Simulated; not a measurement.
# Ni3Te2: one candidate structure, part 2 of 2

Aim: relax Ni3Te2 from this start, structure listed in a database for this formula (P2_1/m, No. 11), and see where it ends.

DFT PBE, scalar-relativistic, plane waves, PAW. The steps go on from the part before.

### 4 The relaxation

Input file input.yaml:

```yaml
crystal:
  lattice:
    - [6.1731301307, 0.0, 0.0]
    - [0.0, 3.8092177415, 0.0]
    - [-0.1972518531, 0.0, 7.5469940681]
  atoms:
    - { symbol: Ni, position: [0.2892093597, 0.75, 0.6348030521] }
    - { symbol: Ni, position: [0.7107906403, 0.25, 0.3651969479] }
    - { symbol: Ni, position: [0.008506179, 0.75, 0.3726749326] }
    - { symbol: Ni, position: [0.991493821, 0.25, 0.6273250674] }
    - { symbol: Ni, position: [0.9933169337, 0.75, 0.8751262427] }
    - { symbol: Ni, position: [0.0066830663, 0.25, 0.1248737573] }
    - { symbol: Te, position: [0.7240790258, 0.75, 0.1203255661] }
    - { symbol: Te, position: [0.2759209742, 0.25, 0.8796744339] }
    - { symbol: Te, position: [0.7109699456, 0.75, 0.6175469195] }
    - { symbol: Te, position: [0.2890300544, 0.25, 0.3824530805] }
basis:
  ecutwfc: 420
kpoints:
  mp_grid: { grid: [6, 10, 6] }
hamiltonian:
  xc: pbe
scf:
  occupations: { method: gaussian, width: 0.1 }
output:
  forces: true
  stress: true
  eigenvalues: true
  write_density: true
  write_potential: true
  elf: true
  volumetric_format: npy
relax:
  adjacent_minimum: "off"
  f_tol: 0.01
  max_steps: 80
  cell: { stress_tol: 0.05 }
```

Command:

```bash
> dft run input.yaml --threads 4 --pin off --max-ram 10240MiB --backend cpu --events-out ev --progress --plain --runs-dir out
```

The program printed:

```text
Warning: RAYON_NUM_THREADS=4 ignored (pool sized by the plan → 4); use --threads N
Engine: dft, aarch64-unknown-linux-gnu
Pseudopotentials: kind: paw
Pseudopotential: Ni, paw, valence charge 18, recommended cutoff 420 eV (normal), Ni.paw
Pseudopotential: Te, paw, valence charge 16, recommended cutoff 420 eV (normal), Te.paw
Functional definition: PBE
  parameter kappa = 0.804
  parameter beta = 0.06672455060314922
  exchange = pbe_x(kappa = kappa, mu = beta*pi^2/3)
  correlation = pbe_c(beta = beta)
Crystal: 10 atoms, lattice volume = 177.466 Å³
Basis set: ecut = 420 eV, 3487 PW (Γ), exchange–correlation on 90×54×108 points (8 copies of the dense FFT grid, shifted against one another)
Bands: 104, of which v1, the nominal top of the filled ones, is band 86 counted from 1 (85 counted from 0)
Symmetry: 4 space group operations
Space group: P21/m (ITA 11), of the structure as read, at distance tolerance 5.6e-5 Å
k-points: 120 of 360
Non-local potential: Ni, projectors of the file, l = 0: 3, l = 1: 2, l = 2: 3, l = 3: 1
Non-local potential: Te, projectors of the file, l = 0: 2, l = 1: 2, l = 2: 2, l = 3: 2
PAW form: soft (Blöchl's): semilocal exchange-correlation on the pseudo side does not see the compensation charge
PAW one-centre angular grid: Ni, 590 points (default); XC on 64 Gauss nodes
PAW one-centre angular grid: Te, 590 points (default); XC on 64 Gauss nodes
Initial density: superposition of atomic densities (neutral atoms: chi_scale 0, normalization atom), corrected by the library's trained network
Initial wavefunctions: pseudopotential atomic-orbital guess
Functional: x = pbe(κ = 0.804, μ = 0.2195149727645171), c = pbe(β = 0.06672455060314922)
SCF iter   1: F=—  HF=-62959.811213 eV  |F-HF|=—  |Δ(HF+E_count)|=         —  Δρ=7.38e-3  dr2=9.51e-2  ethr=1.77e-3  ⟨swp⟩=5.0  Hψ=43698  notcnv=0  defer=432
preconditioner: auto → LDOS  [metal: Δε(μ)=0.007 eV  Ē_g=7.774 eV  σ=0.100 eV  W_gap=0.04  n_scr=62 (ndim 8)  ℏωp=25.5 eV  f_vac=0.050  D(μ)=8.86/eV (n_scr^D=76)  β→1.0]
SCF iter   2: F=—  HF=-62959.807659 eV  |F-HF|=—  |Δ(HF+E_count)|=   3.55e-3  Δρ=3.07e-3  dr2=9.40e-3  ethr=5.53e-5  ⟨swp⟩=2.2  Hψ=20217  notcnv=0  defer=656
SCF iter   3: F=—  HF=-62959.807595 eV  |F-HF|=—  |Δ(HF+E_count)|=   6.34e-5  Δρ=3.24e-3  dr2=1.23e-2  ethr=5.47e-6  ⟨swp⟩=2.0  Hψ=21949  notcnv=0  defer=656
SCF iter   4: F=—  HF=-62959.806066 eV  |F-HF|=—  |Δ(HF+E_count)|=   1.53e-3  Δρ=6.34e-4  dr2=4.30e-4  ethr=5.47e-6  ⟨swp⟩=2.0  Hψ=15720  notcnv=0  defer=656
SCF iter   5: F=—  HF=-62959.805999 eV  |F-HF|=—  |Δ(HF+E_count)|=   6.68e-5  Δρ=3.18e-4  dr2=1.28e-4  ethr=2.50e-7  ⟨swp⟩=2.0  Hψ=20900  notcnv=0  defer=656
SCF iter   6: F=—  HF=-62959.805986 eV  |F-HF|=—  |Δ(HF+E_count)|=   1.35e-5  Δρ=1.07e-4  dr2=1.95e-5  ethr=7.42e-8  ⟨swp⟩=2.0  Hψ=15391  notcnv=0  defer=656
SCF iter   7: F=—  HF=-62959.806007 eV  |F-HF|=—  |Δ(HF+E_count)|=   2.14e-5  Δρ=5.39e-5  dr2=3.59e-6  ethr=1.13e-8  ⟨swp⟩=2.0  Hψ=14330  notcnv=0  defer=656
SCF iter   8: F=—  HF=-62959.806007 eV  |F-HF|=—  |Δ(HF+E_count)|=   1.93e-7  Δρ=2.71e-5  dr2=1.06e-6  ethr=2.09e-9  ⟨swp⟩=2.0  Hψ=14695  notcnv=0  defer=656
SCF iter   9: F=—  HF=-62959.806007 eV  |F-HF|=—  |Δ(HF+E_count)|=   2.25e-8  Δρ=8.24e-6  dr2=1.11e-7  ethr=6.18e-10  ⟨swp⟩=1.0  Hψ=11205  notcnv=0  defer=656
SCF iter  10: F=-62959.806007 eV  HF=-62959.806007 eV  |F-HF|=1.48e-8  |Δ(HF+E_count)|=   2.44e-9  Δρ=3.12e-6  dr2=1.65e-8  ethr=5.81e-11  ⟨swp⟩=12.7  Hψ=92173  notcnv=0
SCF 1 converged in 10 iterations: F = -62959.806007 eV  dr2 = 1.65e-8
relax step   1: F+E_penalty+E_count = -62959.80600694 eV  Δ(F+E_penalty+E_count) = +0.000e0 eV  max|allowed force component| = 8.110e-2 eV/Å  Δτ_max = 0.0000 Å  P = -0.177 GPa  Ω = 177.466 Å³  (10 SCF iters, dr2 threshold 1.00e-7 eV, accepted)
[... 14 lines left out ...]
relax step   2: F+E_penalty+E_count = -62959.80884152 eV  Δ(F+E_penalty+E_count) = -2.835e-3 eV  max|allowed force component| = 1.780e-2 eV/Å  Δτ_max = 0.0075 Å  P = -0.005 GPa  Ω = 177.228 Å³  energy of the carried Pulay correction = +6.820e-5 eV  (7 SCF iters, dr2 threshold 8.16e-7 eV, accepted)
[... 13 lines left out ...]
relax step   3: F+E_penalty+E_count = -62959.80957917 eV  Δ(F+E_penalty+E_count) = -7.376e-4 eV  max|allowed force component| = 1.202e-2 eV/Å  Δτ_max = 0.0052 Å  P = -0.031 GPa  Ω = 177.222 Å³  energy of the carried Pulay correction = +6.985e-5 eV  (8 SCF iters, dr2 threshold 9.29e-8 eV, accepted)
[... 12 lines left out ...]
relax step   4: F+E_penalty+E_count = -62959.80963980 eV  Δ(F+E_penalty+E_count) = -6.062e-5 eV  max|allowed force component| = 3.510e-3 eV/Å  Δτ_max = 0.0022 Å  P = +0.020 GPa  Ω = 177.168 Å³  energy of the carried Pulay correction = +8.529e-5 eV  (8 SCF iters, dr2 threshold 9.04e-9 eV, accepted)
[... 12 lines left out ...]
relax step   5: F+E_penalty+E_count = -62959.80955352 eV  Δ(F+E_penalty+E_count) = +8.628e-5 eV  max|allowed force component| = 3.510e-3 eV/Å  Δτ_max = 0.0000 Å  P = +0.020 GPa  Ω = 177.168 Å³  stress off target by 3.79e-2 GPa  SCF on the basis re-selected at this cell (its energy is not comparable with the rows above)  (8 SCF iters)
basis re-selected at this cell: Δ(F+E_penalty+E_count) = +8.628e-5 eV, ΔP = +0.001 GPa vs the last step (what re-selecting the basis moved, of the pressure what is left beyond the Pulay correction that the steps carried, after the strain that the cell walked since its last selection, with what the two solves' SCF thresholds leave and, on support functions, any second-order correction that the steps lacked; it is no measure of the basis error at this ecutwfc). This SCF's stress stands 3.79e-2 GPa from its target on what of the cell is left free (relax.cell.stress_tol is 5.00e-2 GPa) and its largest allowed force component is 3.51e-3 eV/Å (relax.f_tol is 1.00e-2 eV/Å): within both
SCF converged after 8 iterations
Free energy (F): -62959.809554 eV
Harris-Foulkes:  -62959.809554 eV  (|F-HF|=7.28e-11)
Internal energy: -62959.767225 eV  (E = F + TS)
E sigma→0 (E₀):  -62959.788389 eV
Entropy (-TS):   -0.042328 eV (-4.233 meV/atom)
Fermi energy:    14.171617 eV
--- Per-component energies (eV) ---
  E_band       = -2872.916200
  E_kinetic    = 2434.327124
  E_local      = -33093.685502  (includes V_loc(G=0)·N_el)
  E_nonlocal   = 2613.268748
  E_hartree    = 15494.124053
  E_xc         = -1005.158302
  E_vxc        = -1072.127817  (∫ρ·V_xc dr)
  E_paw        = -28467.319434  (= ΣΔE_a)
  E_vpaw       = -4742.949385  (= ΣTr[D̂ρ^β])
  E_aug_tail   = 0.002360  (compensation charges beyond the density's cutoff)
  E_ewald      = -20935.326271
  E_smearing   = -0.042328  (= −TS)
  E_closure    = -0.000000  (closes the sum)
  Σ components = -62959.809554   (vs F -62959.809554, Δ=0.00e0)
--- Forces (eV/Å), atoms counted from 1 ---
  atom   1  Ni    -0.00044484     0.00000000     0.00025632
  atom   2  Ni     0.00044484     0.00000000    -0.00025632
  atom   3  Ni     0.00304995     0.00000000    -0.00327853
  atom   4  Ni    -0.00304995     0.00000000     0.00327853
  atom   5  Ni    -0.00001668     0.00000000     0.00190161
  atom   6  Ni     0.00001668     0.00000000    -0.00190161
  atom   7  Te    -0.00215296     0.00000000    -0.00296226
  atom   8  Te     0.00215296     0.00000000     0.00296226
  atom   9  Te     0.00117992     0.00000000     0.00351005
  atom  10  Te    -0.00117992     0.00000000    -0.00351005
  max |Σ_I F_I| component: 4.34e-19 eV/Å
--- Stress (GPa, compression-positive) ---
        0.037917       0.000000       0.000817
        0.000000       0.006201       0.000000
        0.000817       0.000000       0.017254
  P = ⅓ Tr σ = 0.0205 GPa (0.205 kbar)
--- Band table (eV; the first three rows and the last of 120) ---
  k-point 0: bands = ["-88.8096", "-88.8056", "-88.8031", "-88.7993", "-88.7852", "-88.7846", "-49.3526", "-49.3496", "-49.3159", "-49.3151", "-49.2607", "-49.2559", "-49.2548", "-49.2543", "-49.2197", "-49.2050", "-49.1955", "-49.1857", "-49.1780", "-49.1622", "-49.1467", "-49.1234", "-49.1136", "-49.1119", "-23.5445", "-23.5425", "-23.5370", "-23.5361", "-23.5325", "-23.5279", "-23.5266", "-23.5246", "-23.5220", "-23.5210", "-23.3143", "-23.3129", "-23.3076", "-23.3061", "-23.2807", "-23.2791", "-23.2782", "-23.2767", "-23.2610", "-23.2604", "0.3772", "1.8924", "1.9996", "2.0682", "7.2381", "7.9107", "8.1103", "9.3138", "9.5042", "10.3548", "10.4325", "10.4646", "10.5416", "10.5735", "11.1601", "11.3036", "11.3171", "11.4190", "11.4534", "11.7802", "11.8114", "11.8543", "12.0584", "12.0845", "12.3878", "12.6166", "12.6241", "12.6308", "12.6572", "12.6646", "12.8568", "12.8750", "13.0724", "13.1185", "13.1223", "13.3292", "13.3756", "13.3798", "13.5615", "13.6843", "13.8610", "14.2804", "15.3676", "15.3848", "15.4505", "15.5230", "16.6279", "17.7480", "18.3895", "18.5502", "18.6459", "19.5333", "19.6096", "19.6926", "19.7790", "19.8801", "20.7276", "21.0589", "21.1441", "21.5891"]
[... 3 lines left out ...]
--- Relaxed structure (4 steps of the walk, 4 accepted, 1 SCFs on fresh bases) ---
  F+E_penalty+E_count = -62959.80955352 eV   max|allowed force component| = 3.510e-3 eV/Å   (the final SCF, on the basis selected at the relaxed cell)
  cell:  # Å, volume = 177.1684 Å³
    - [6.126384893603513, -4.0790448171693016e-19, 0.00183703847186321]
    - [-2.51703261667238e-19, 3.8185576247882365, -2.9433801367116065e-18]
    - [-0.1935123072614796, -5.818523644805587e-18, 7.573198369018593]
  atoms:
    - { symbol: Ni, position: [0.288424948257759, 0.75, 0.6347305447960022] }
    - { symbol: Ni, position: [0.711575051742241, 0.25, 0.3652694552039979] }
    - { symbol: Ni, position: [0.008962967589591808, 0.75, 0.37152510063367444] }
    - { symbol: Ni, position: [0.9910370324104083, 0.25, 0.6284748993663255] }
    - { symbol: Ni, position: [0.9927504819257491, 0.75, 0.8759208475871427] }
    - { symbol: Ni, position: [0.00724951807425078, 0.25, 0.12407915241285733] }
    - { symbol: Te, position: [0.7228377176731763, 0.75, 0.12054068190670018] }
    - { symbol: Te, position: [0.27716228232682394, 0.25, 0.8794593180932997] }
    - { symbol: Te, position: [0.7125293714029731, 0.75, 0.6168365689832924] }
    - { symbol: Te, position: [0.287470628597027, 0.25, 0.3831634310167074] }
```

Wall time 4.7 min (4 threads of Arm Neoverse V1, shared host); peak memory 1.7 GiB.

Relaxation path:

```csv
step,E - E(step 1) (eV/cell),largest force component (eV/Å),pressure (GPa),volume (Å³)
1,0.0000,0.0811,-0.18,177.47
2,-0.0028,0.0178,0.00,177.23
3,-0.0036,0.0120,-0.03,177.22
4,-0.0036,0.0035,0.02,177.17
5,-0.0035,0.0035,0.02,177.17
```

Step 1 is the start. Step 5 repeats the geometry before it on a plane-wave basis chosen anew for that cell, so its energy need not be comparable with the rows above.

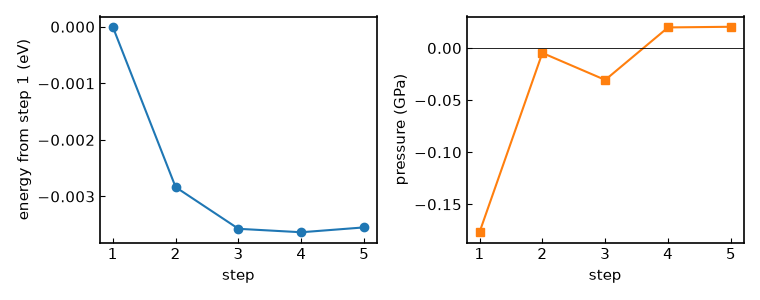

Energy and pressure along the relaxation.

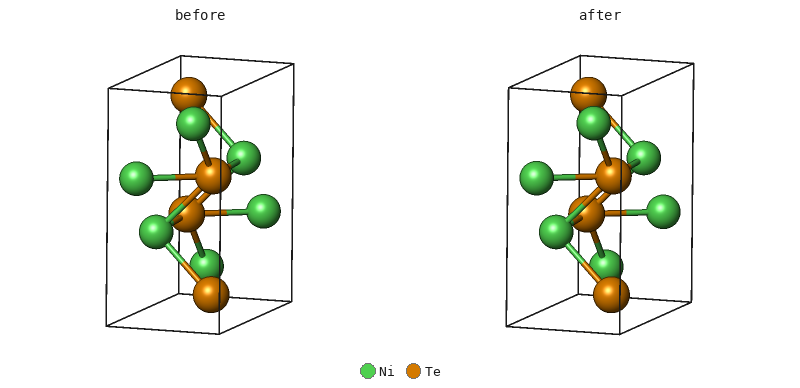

The structure before (left) and after (right) the relaxation, drawn at the same scale. The change is too small to see at this scale.

|  | before | after | change |
| --- | --- | --- | --- |
| a (Å) | 6.173 | 6.126 | -0.8 % |
| b (Å) | 3.809 | 3.819 | +0.2 % |
| c (Å) | 7.550 | 7.576 | +0.3 % |
| β (°) | 91.50 | 91.45 | -0.1 % |
| volume (Å³/atom) | 17.75 | 17.72 | -0.2 % |
| shortest distance (Å) | 2.520 | 2.515 | -0.2 % |
| space group (0.01 Å) | P2_1/m | P2_1/m | same |

Forces and stress were held to the start's 4 operations: a distortion of lower symmetry was not tested.

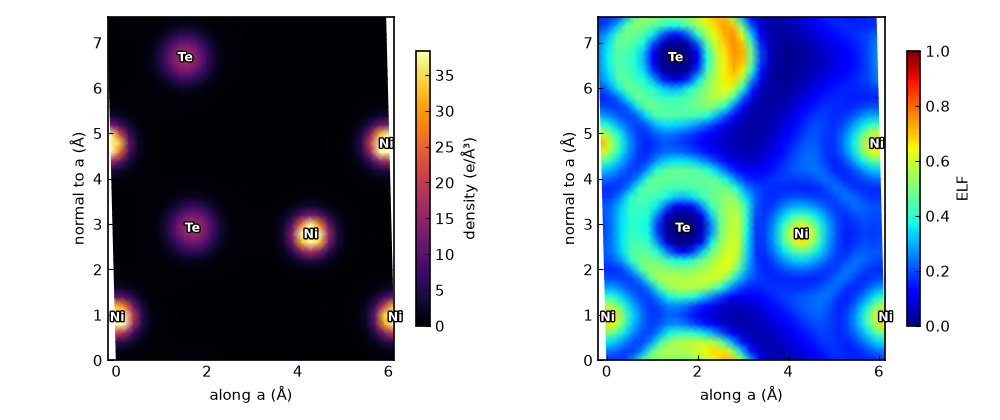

Density (left) and ELF (right) in a lattice plane of the grid's cell (edges 6.13 and 7.58 Å, at 0.250 of the third edge), which holds Ni and Te. Only atoms in the plane are labelled; the density scale stops at 38.38 e/Å³. Both are smooth fields of the valence electrons: close to the nuclei they are not physical.

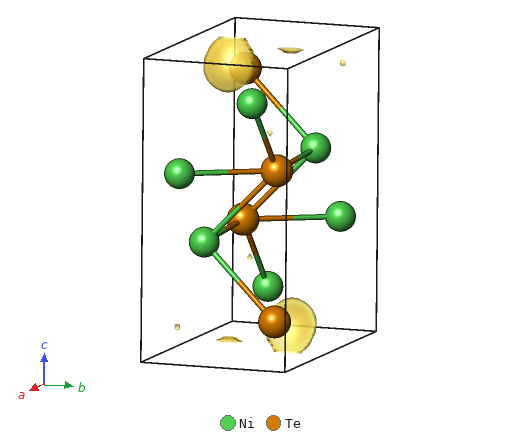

Surface of ELF = 0.70, drawn in one cell.

The highest ELF values outside the cores: 0.76 beside Te, off the lines to its neighbours, 1.3 Å from Te.

### 5 Variant: ecutrho_ratio 4, chi_scale 0.0

Input file input.yaml:

```yaml
crystal:
  lattice:
    - [6.1263848936, 0.0, 0.0018370385]
    - [0.0, 3.8185576248, 0.0]
    - [-0.1935123073, 0.0, 7.573198369]
  atoms:
    - { symbol: Ni, position: [0.2884249483, 0.75, 0.6347305448] }
    - { symbol: Ni, position: [0.7115750517, 0.25, 0.3652694552] }
    - { symbol: Ni, position: [0.0089629676, 0.75, 0.3715251006] }
    - { symbol: Ni, position: [0.9910370324, 0.25, 0.6284748994] }
    - { symbol: Ni, position: [0.9927504819, 0.75, 0.8759208476] }
    - { symbol: Ni, position: [0.0072495181, 0.25, 0.1240791524] }
    - { symbol: Te, position: [0.7228377177, 0.75, 0.1205406819] }
    - { symbol: Te, position: [0.2771622823, 0.25, 0.8794593181] }
    - { symbol: Te, position: [0.7125293714, 0.75, 0.616836569] }
    - { symbol: Te, position: [0.2874706286, 0.25, 0.383163431] }
basis:
  ecutwfc: 420
  ecutrho_ratio: 4
kpoints:
  mp_grid: { grid: [6, 10, 6] }
hamiltonian:
  xc: pbe
scf:
  occupations: { method: gaussian, width: 0.1 }
  initial_density: { chi_scale: 0.0 }
output:
  forces: true
  eigenvalues: true
  stress: true
```

Command:

```bash
> dft run input.yaml --threads 4 --pin off --max-ram 10240MiB --backend cpu --events-out ev --progress --plain --runs-dir out
```

The program printed (excerpt; [...] marks lines left out):

```text
Warning: RAYON_NUM_THREADS=4 ignored (pool sized by the plan → 4); use --threads N
[...]
[... 4 set-up lines as earlier in the session ...]
[...]
Crystal: 10 atoms, lattice volume = 177.168 Å³
Basis set: ecut = 420 eV, 3477 PW (Γ), exchange–correlation on 90×54×108 points (8 copies of the dense FFT grid, shifted against one another)
Bands: 104, of which v1, the nominal top of the filled ones, is band 86 counted from 1 (85 counted from 0)
[... 2 set-up lines as earlier in the session ...]
k-points: 120 of 360
[...]
SCF converged after 11 iterations
Free energy (F): -62959.809553 eV
[...]
E sigma→0 (E₀):  -62959.788389 eV
Entropy (-TS):   -0.042329 eV (-4.233 meV/atom)
Fermi energy:    14.171678 eV
[...]
--- Forces (eV/Å), atoms counted from 1 ---
  atom   1  Ni    -0.00041841    -0.00000000     0.00023497
  atom   2  Ni     0.00041841     0.00000000    -0.00023497
  atom   3  Ni     0.00308459    -0.00000000    -0.00327679
  atom   4  Ni    -0.00308459     0.00000000     0.00327679
  atom   5  Ni    -0.00004121     0.00000000     0.00191279
  atom   6  Ni     0.00004121    -0.00000000    -0.00191279
  atom   7  Te    -0.00217636    -0.00000000    -0.00296125
  atom   8  Te     0.00217636     0.00000000     0.00296125
[...]
--- Stress (GPa, compression-positive) ---
        0.037827      -0.000000       0.000831
       -0.000000       0.005988      -0.000000
        0.000831      -0.000000       0.017146
  P = ⅓ Tr σ = 0.0203 GPa (0.203 kbar)
--- Band table (eV; the first three rows and the last of 120) ---
[...]
```

Wall time 51 s (4 threads of Arm Neoverse V1, shared host); peak memory 1.7 GiB.

| run | ending | energy change | pressure (GPa) | gap (eV) | force (eV/Å) | cycles | time |
| --- | --- | --- | --- | --- | --- | --- | --- |
| step 4 | converged | 0 | 0.0 | 0.00 | 0.00 | - | 4.7 min |
| variant | converged | 0.0 meV/atom | 0.0 | 0.00 | 0.00 | 11 | 51 s |

The changed start doesn't alter the result here (within 0.5 meV/atom).

### 6 Results

This closing draws on all 2 parts. Changes of volume or cell count from the first structure of part 1.

Formation energies count from the elements, computed with the same settings in runs not shown here.

| quantity | value |
| --- | --- |
| cell | a = 6.126 Å, b = 3.819 Å, c = 7.576 Å, α = 90.00°, β = 91.45°, γ = 90.00° |
| space group | P2_1/m (No. 11) |
| volume | 17.72 Å³/atom |
| gap on the mesh | none (metal) |
| formation energy from the elements | -0.163 eV/atom |

What this shows: The space group stayed P2_1/m, and from the first guess the volume went from 17.29 to 17.72 Å³/atom. With -0.16 eV/atom it lies under the elements, which doesn't yet make it stable against other compounds of them. Spin-orbit coupling is left out for Te. A spin-polarised run here lost its starting moments, which speaks against magnetism, though one start doesn't rule it out.
